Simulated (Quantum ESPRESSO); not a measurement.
**Co: single-point calculation (part 3 of 3)**

Co (4 atoms in the cell); Kohn-Sham DFT of a periodic cell, LDA, GBRV 1.5 LDA, spin-polarised (Quantum ESPRESSO 7.5); cutoff 761.92 eV, 10×10×3 k-mesh, fermi-dirac of 0.05 eV, collinear spins. The structure derives from a Materials Project entry. The volume is scaled by 1.06.

Geometry of the input (Å; fractional positions):
```
2.5190  0.0000  0.0000
-1.2595  2.1815  0.0000
0.0000  0.0000  8.2469
Co 0.6667  0.3333  0.7500
Co 0.0000  0.0000  0.5000
Co 0.3333  0.6667  0.2500
Co 0.0000  0.0000  0.0000
```

The program's output, continued
```
   -75.9878 -75.9806 -75.9579 -75.9506 -39.8453 -39.8100 -39.7154 -39.6879
   -39.6853 -39.6649 -39.6415 -39.6317 -39.6257 -39.6076 -39.6048 -39.5949
    10.0088  10.7104  12.9299  13.7094  15.0121  15.0255  15.4632  15.6477
    15.8819  15.9934  16.2918  16.4782  16.5283  16.6562  16.7893  16.9123
    17.1295  17.2353  17.4769  17.5556  18.0016  18.2224  18.8830  20.0297
    25.8210  28.9788  32.1500  32.8204  35.2201  36.3743  36.5867  36.9570

          k = 0.0000 0.3464 0.0000 (  2186 PWs)   bands (ev):

   -75.9755 -75.9631 -75.9543 -75.9420 -39.8310 -39.8061 -39.7974 -39.7625
   -39.7416 -39.6815 -39.6669 -39.6573 -39.6365 -39.6355 -39.6173 -39.6050
    11.2222  12.7103  12.7202  14.2175  14.6027  14.9745  15.0835  15.2824
    15.9023  16.0545  16.2432  16.3554  16.6080  16.9985  17.0566  17.4356
    17.5741  17.6277  17.8382  17.9390  18.3555  18.4211  18.4510  23.0590
    24.3330  27.8788  29.8810  29.9917  33.5201  33.7119  33.8129  35.2144

          k = 0.0000 0.3464 0.1018 (  2162 PWs)   bands (ev):

   -75.9734 -75.9679 -75.9495 -75.9440 -39.8301 -39.8175 -39.7864 -39.7575
   -39.7377 -39.7031 -39.6628 -39.6515 -39.6396 -39.6228 -39.6205 -39.6092
    11.4133  11.9506  13.5032  14.0818  14.5403  14.7037  15.3438  15.3726
    15.8687  16.0116  16.3286  16.4448  16.5356  16.6915  17.3257  17.4915
    17.5196  17.6501  17.7680  17.7822  18.0657  18.2643  19.5870  21.2871
    26.5497  28.0348  28.9317  30.0929  31.6165  33.2559  34.1918  35.2745

          k = 0.0000 0.4619 0.0000 (  2156 PWs)   bands (ev):

   -75.9621 -75.9546 -75.9458 -75.9384 -39.8634 -39.8605 -39.8146 -39.8029
   -39.7665 -39.6979 -39.6842 -39.6577 -39.6509 -39.6499 -39.6343 -39.6164
    12.6717  13.1768  13.2782  14.0510  14.4429  14.6429  14.7934  15.5118
    15.7555  16.1776  16.3214  16.9462  17.0938  17.1112  17.4607  18.0932
    18.1739  18.2087  18.2448  18.3124  18.3950  18.6434  18.9801  23.2119
    24.9455  25.7461  27.0074  27.4365  31.5676  32.1066  32.2761  35.6306

          k = 0.0000 0.4619 0.1018 (  2170 PWs)   bands (ev):

   -75.9607 -75.9573 -75.9432 -75.9397 -39.8597 -39.8483 -39.8331 -39.8175
   -39.7400 -39.7086 -39.6797 -39.6673 -39.6514 -39.6392 -39.6334 -39.6210
    12.7534  12.9624  13.5358  13.9153  14.2939  14.4362  15.2268  15.5380
    16.0267  16.2584  16.2927  16.6203  16.7177  17.0834  17.6316  18.0349
    18.1141  18.1790  18.1949  18.2770  18.3452  18.4634  20.2261  22.0318
    25.0408  25.4275  27.9476  28.4372  30.2363  31.7561  32.6954  33.8728

          k = 0.0000-0.5774 0.0000 (  2164 PWs)   bands (ev):

   -75.9563 -75.9514 -75.9425 -75.9376 -39.8823 -39.8819 -39.8342 -39.8265
   -39.7300 -39.7222 -39.6907 -39.6567 -39.6564 -39.6553 -39.6412 -39.6209
    13.1163  13.2350  13.6929  13.8902  14.4373  14.4568  14.7152  15.6177
    15.6295  16.1092  16.4290  17.0987  17.1087  17.7199  18.3037  18.3188
    18.3339  18.3822  18.4457  18.4582  18.4587  18.6607  20.5005  20.9033
    24.6008  24.6489  27.6266  28.0448  29.4832  30.0898  31.7147  35.1643

          k = 0.0000-0.5774 0.1018 (  2160 PWs)   bands (ev):

   -75.9553 -75.9530 -75.9409 -75.9386 -39.8744 -39.8733 -39.8464 -39.8417
   -39.7195 -39.7144 -39.6861 -39.6733 -39.6571 -39.6483 -39.6384 -39.6256
    13.2454  13.3247  13.6053  13.6464  14.2218  14.3181  15.2456  15.5742
    16.1610  16.2322  16.4032  16.5831  17.0262  17.4148  17.6846  18.1532
    18.3263  18.3490  18.4400  18.4525  19.0979  19.4288  20.4322  20.7163
    24.7578  24.7939  26.8720  26.9968  31.0667  31.3832  32.1505  33.3650

          k = 0.1000 0.1732 0.0000 (  2181 PWs)   bands (ev):

   -75.9942 -75.9763 -75.9675 -75.9495 -39.8666 -39.7641 -39.7433 -39.6775
   -39.6488 -39.6480 -39.6427 -39.6261 -39.6171 -39.6105 -39.5964 -39.5924
     9.4462  11.5142  11.5218  13.7367  15.2230  15.3720  15.4560  15.6978
    15.8655  15.8901  16.4327  16.4451  16.5378  16.5658  16.8035  16.8973
    16.9197  17.0690  17.6214  17.8016  17.8892  18.0538  18.3526  20.5324
    24.0500  32.4252  32.4358  34.0811  34.3708  35.6392  36.1657  36.5260

          k = 0.1000 0.1732 0.1018 (  2179 PWs)   bands (ev):

   -75.9913 -75.9837 -75.9601 -75.9524 -39.8516 -39.8108 -39.6978 -39.6726
   -39.6609 -39.6597 -39.6375 -39.6241 -39.6162 -39.6092 -39.5981 -39.5951
     9.6968  10.4212  12.7307  13.5413  15.1280  15.2109  15.5216  15.7232
    15.9169  15.9898  16.3271  16.3902  16.5311  16.6181  16.7047  16.7638
    17.0878  17.2276  17.4861  17.5008  17.9874  18.1969  18.7157  19.6972
    25.6673  28.7848  34.2679  34.5365  35.0496  35.3917  36.2387  37.5373

          k = 0.1000 0.2887 0.0000 (  2171 PWs)   bands (ev):

   -75.9808 -75.9668 -75.9580 -75.9439 -39.8351 -39.7894 -39.7798 -39.7336
   -39.7148 -39.6716 -39.6705 -39.6444 -39.6384 -39.6310 -39.6094 -39.6093
    10.6825  12.4374  12.4453  14.2849  14.7733  15.0103  15.2951  15.2977
    15.6770  15.6940  16.3463  16.3998  16.4806  16.8707  16.9183  17.2406
    17.4647  17.5191  17.7004  17.9607  18.0650  18.3438  18.5641  22.3466
    24.3080  29.9025  31.8861  31.9548  32.4880  33.3260  33.4029  34.6817

          k = 0.1000 0.2887 0.1018 (  2167 PWs)   bands (ev):

   -75.9785 -75.9724 -75.9524 -75.9462 -39.8295 -39.8122 -39.7545 -39.7275
   -39.7210 -39.6951 -39.6577 -39.6468 -39.6351 -39.6260 -39.6132 -39.6087
    10.9003  11.5227  13.4290  14.1273  14.7127  14.8639  15.2377  15.4087
    15.6956  15.8185  16.2562  16.3658  16.5656  16.7915  17.0118  17.1986
    17.3637  17.5141  17.7408  17.7741  18.0468  18.2454  19.3841  20.8898
    26.3615  29.4795  30.3212  30.9418  32.6423  33.2735  33.8147  35.3902

          k = 0.1000 0.4041 0.0000 (  2154 PWs)   bands (ev):

   -75.9664 -75.9572 -75.9484 -75.9393 -39.8396 -39.8329 -39.7879 -39.7867
   -39.7785 -39.6889 -39.6882 -39.6669 -39.6562 -39.6412 -39.6273 -39.6250
    12.2103  13.1923  13.2219  14.2783  14.4838  14.8585  14.9534  15.2259
    15.7954  16.0688  16.1844  16.3266  16.4942  17.0381  17.2439  17.5179
    17.9962  18.0266  18.1812  18.2696  18.4396  18.8925  18.9681  24.3947
    24.4158  26.5443  28.3562  28.4841  30.8446  33.0872  33.3461  33.5518

          k = 0.1000 0.4041 0.1018 (  2157 PWs)   bands (ev):

   -75.9648 -75.9606 -75.9451 -75.9409 -39.8391 -39.8222 -39.8155 -39.7914
   -39.7456 -39.7095 -39.6792 -39.6706 -39.6550 -39.6402 -39.6285 -39.6224
    12.3457  12.7135  13.7038  14.1403  14.4409  14.6498  15.1957  15.3131
    15.8451  15.9497  16.2579  16.4206  16.4581  16.7395  17.4558  17.5530
    17.7693  17.9956  18.1067  18.3072  18.4507  18.4791  20.2157  22.1078
    26.2087  26.7872  28.2748  29.6037  31.1092  31.3106  31.7742  32.2289

          k = 0.1000 0.5196 0.0000 (  2170 PWs)   bands (ev):

   -75.9563 -75.9514 -75.9425 -75.9376 -39.8696 -39.8696 -39.8225 -39.8156
   -39.7461 -39.7113 -39.7017 -39.6804 -39.6622 -39.6427 -39.6426 -39.6348
    13.2220  13.3872  13.6903  14.0906  14.5448  14.5498  14.7409  15.4702
    15.5592  16.0502  16.4254  16.5611  17.1242  17.2504  17.3117  18.1225
    18.1601  18.2188  18.3470  18.4493  19.1276  19.7712  20.1213  22.1912
    25.0108  25.1069  27.3464  27.8070  29.8692  30.4088  31.0559  32.6942

          k = 0.1000 0.5196 0.1018 (  2165 PWs)   bands (ev):

   -75.9553 -75.9530 -75.9409 -75.9386 -39.8641 -39.8596 -39.8360 -39.8299
   -39.7292 -39.7140 -39.6927 -39.6828 -39.6661 -39.6543 -39.6377 -39.6328
    13.2988  13.4390  13.6505  13.9239  14.2999  14.4511  15.2020  15.5625
    15.8319  15.9967  16.3508  16.4966  16.8384  16.9443  17.6771  17.9977
    18.1286  18.1874  18.3047  18.4254  19.3082  19.5762  20.8436  21.8299
    24.8042  25.0242  27.0251  28.0697  30.1716  30.6147  31.3086  32.2259

          k = 0.2000 0.3464 0.0000 (  2154 PWs)   bands (ev):

   -75.9680 -75.9583 -75.9494 -75.9397 -39.8191 -39.8134 -39.8020 -39.7718
   -39.7655 -39.7023 -39.6760 -39.6712 -39.6600 -39.6483 -39.6354 -39.6241
    12.0385  13.2648  13.2730  14.4514  14.6214  14.7700  15.1647  15.2877
    15.5107  15.5312  16.0856  16.1854  16.4736  16.8220  17.1506  17.5377
    17.6395  18.0532  18.1131  18.2902  18.5709  18.9394  19.1443  24.1741
    24.8600  28.2065  28.4385  30.3544  30.4807  30.8027  30.8506  34.1758

          k = 0.2000 0.3464 0.1018 (  2166 PWs)   bands (ev):

   -75.9663 -75.9619 -75.9458 -75.9414 -39.8239 -39.8158 -39.7977 -39.7774
   -39.7449 -39.7112 -39.6818 -39.6711 -39.6627 -39.6527 -39.6274 -39.6226
    12.1992  12.6464  13.8806  14.2992  14.7087  14.8518  14.9750  15.1230
    15.6206  15.6507  16.1121  16.1558  16.5657  16.7882  17.1159  17.3500
    17.6400  18.0075  18.2145  18.2748  18.5274  18.5635  20.2676  22.1089
    27.2846  28.4066  28.6980  29.4074  29.5560  30.8721  32.1094  32.4890

          k = 0.2000 0.4619 0.0000 (  2155 PWs)   bands (ev):

   -75.9564 -75.9514 -75.9425 -75.9376 -39.8427 -39.8415 -39.8030 -39.7927
   -39.7701 -39.7287 -39.7013 -39.6969 -39.6742 -39.6679 -39.6440 -39.6373
    13.3865  13.7634  13.8401  14.4136  14.4247  14.7092  15.0630  15.2219
    15.5370  15.6735  15.9106  16.1617  16.5524  16.9745  17.3693  17.5816
    17.7917  18.1971  18.3682  18.3698  19.5540  20.3451  20.4558  24.1756
    25.8956  26.2430  26.9771  27.5982  27.9553  29.6891  29.8163  32.3607

          k = 0.2000 0.4619 0.1018 (  2160 PWs)   bands (ev):

   -75.9554 -75.9530 -75.9409 -75.9385 -39.8388 -39.8325 -39.8165 -39.8103
   -39.7437 -39.7291 -39.7023 -39.6939 -39.6860 -39.6716 -39.6392 -39.6364
    13.4471  13.6048  14.0003  14.2331  14.5249  14.7889  14.9309  15.1748
    15.6612  15.7767  15.9356  16.1066  16.6030  16.8094  17.3869  17.5379
    17.7980  18.1204  18.3816  18.4495  19.5817  19.7705  21.6420  23.2827
    25.4511  25.8741  27.4048  28.1148  28.7239  29.5482  30.8172  31.2766

          k = 0.2000 0.5774 0.0000 (  2166 PWs)   bands (ev):

   -75.9511 -75.9487 -75.9399 -75.9376 -39.8533 -39.8514 -39.8088 -39.8052
   -39.7554 -39.7355 -39.7184 -39.7123 -39.6757 -39.6717 -39.6567 -39.6364
    13.7740  13.8171  14.2088  14.4212  14.5407  14.6932  14.9273  15.2158
    15.2352  15.8128  15.8749  16.4320  16.5964  17.1919  17.2871  17.9154
    17.9830  18.0815  18.2675  18.3336  20.6882  21.5537  21.6141  22.1141
    24.8718  24.9466  26.5869  28.4248  28.7556  29.2250  29.9289  30.1618

          k = 0.2000 0.5774 0.1018 (  2156 PWs)   bands (ev):

   -75.9506 -75.9494 -75.9392 -75.9381 -39.8465 -39.8461 -39.8187 -39.8182
   -39.7422 -39.7405 -39.7177 -39.6980 -39.6886 -39.6742 -39.6490 -39.6412
    13.8789  13.8961  14.1208  14.1837  14.4460  14.6813  15.0246  15.2696
    15.5615  15.7956  15.8543  16.2278  16.6791  16.9049  17.5335  17.7409
    18.0596  18.1482  18.2412  18.3527  20.8133  21.1438  21.9138  22.0684
    25.2042  25.2923  26.6817  27.3207  27.8780  28.2068  30.9451  32.0855

          k = 0.3000 0.5196 0.0000 (  2142 PWs)   bands (ev):

   -75.9487 -75.9477 -75.9389 -75.9379 -39.8296 -39.8266 -39.8059 -39.7850
   -39.7756 -39.7729 -39.7268 -39.7136 -39.6998 -39.6761 -39.6660 -39.6344
    14.2721  14.3319  14.3397  14.3946  14.5450  14.5712  15.0185  15.0682
    15.3579  15.4508  15.8016  15.8538  16.8306  16.9024  17.4895  17.6466
    17.8258  18.1126  18.2067  18.2289  21.2070  22.3501  22.6116  23.7039
    23.8253  25.3422  26.0946  26.3305  27.1985  29.0900  29.7172  31.7608

          k = 0.3000 0.5196 0.1018 (  2153 PWs)   bands (ev):

   -75.9485 -75.9480 -75.9386 -75.9381 -39.8269 -39.8183 -39.8183 -39.7939
   -39.7655 -39.7626 -39.7382 -39.7281 -39.6842 -39.6742 -39.6591 -39.6430
    14.2879  14.3108  14.3458  14.3628  14.6386  14.6623  14.8611  14.8662
    15.5535  15.6175  15.7459  15.8024  16.8378  16.8791  17.4006  17.4810
    17.9522  18.1215  18.2670  18.2775  21.3152  21.7123  23.3620  23.6879
    24.0774  24.7839  25.9056  26.3282  28.0129  28.4425  29.8590  30.0280

     the Fermi energy is    17.1440 ev

!    total energy              =   -1193.34336655 Ry
     estimated scf accuracy    <          1.7E-10 Ry
     smearing contrib. (-TS)   =      -0.00204517 Ry
     internal energy E=F+TS    =   -1193.34132137 Ry

     The total energy is F=E-TS. E is the sum of the following terms:
     one-electron contribution =    -637.07686567 Ry
     hartree contribution      =     359.21051597 Ry
     xc contribution           =    -128.82293411 Ry
     ewald contribution        =    -786.65203757 Ry

     total magnetization       =     6.72 Bohr mag/cell
     absolute magnetization    =     7.25 Bohr mag/cell

     convergence has been achieved in  14 iterations

     Forces acting on atoms (cartesian axes, Ry/au):

     atom    1 type  1   force =     0.00000000   -0.00000000    0.00000000
     atom    2 type  1   force =     0.00000000   -0.00000000   -0.00000000
     atom    3 type  1   force =    -0.00000000    0.00000000    0.00000000
     atom    4 type  1   force =     0.00000000    0.00000000    0.00000000

     Total force =     0.000000     Total SCF correction =     0.000000

     Computing stress (Cartesian axis) and pressure

          total   stress  (Ry/bohr**3)                   (kbar)     P=     -242.54
  -0.00158907  -0.00000000   0.00000000         -233.76       -0.00        0.00
   0.00000000  -0.00158907   0.00000000            0.00     -233.76        0.00
   0.00000000   0.00000000  -0.00176814            0.00        0.00     -260.10

=------------------------------------------------------------------------------=
   JOB DONE.
=------------------------------------------------------------------------------=
```

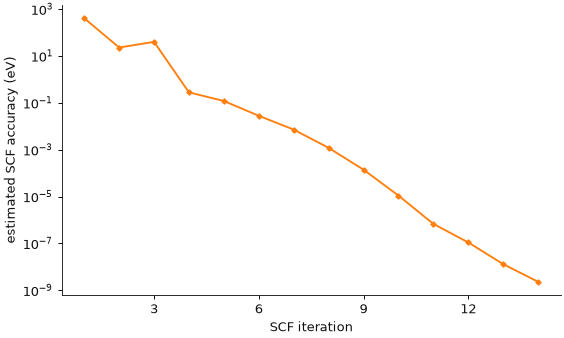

*Convergence of the self-consistent field: estimated SCF accuracy against the iteration.*

The field takes 14 iterations in all.

Results in brief

```json
{"quantity": "outcome", "value": "converged"}
{"quantity": "space group (tolerance 0.01 Å)", "value": "P6₃/mmc (194)"}
{"quantity": "electrons treated", "value": "68"}
{"quantity": "free energy", "value": "−16236.2636 eV"}
{"quantity": "Fermi energy", "value": "17.144 eV"}
{"quantity": "gap on the k-point mesh", "value": "none (metallic)"}
{"quantity": "net moment of the cell", "value": "6.72 μB"}
{"quantity": "integrated absolute moment", "value": "7.25 μB"}
{"quantity": "pressure", "value": "−24.25 GPa"}
{"quantity": "largest force (length of the vector)", "value": "under 0.001 eV/Å"}
{"quantity": "wall time", "value": "56 s (CPU time 1.9 min)"}
{"quantity": "peak memory", "value": "0.4 GiB"}
```

Remarks

Points of doubt noted for this run: coarse mesh. The cell is under a tension of 24 GPa at this level, so it is not at its volume of zero pressure.

Hardware: 2 MPI ranks of AMD EPYC 7R43 (Zen 3). The host was shared with other jobs.
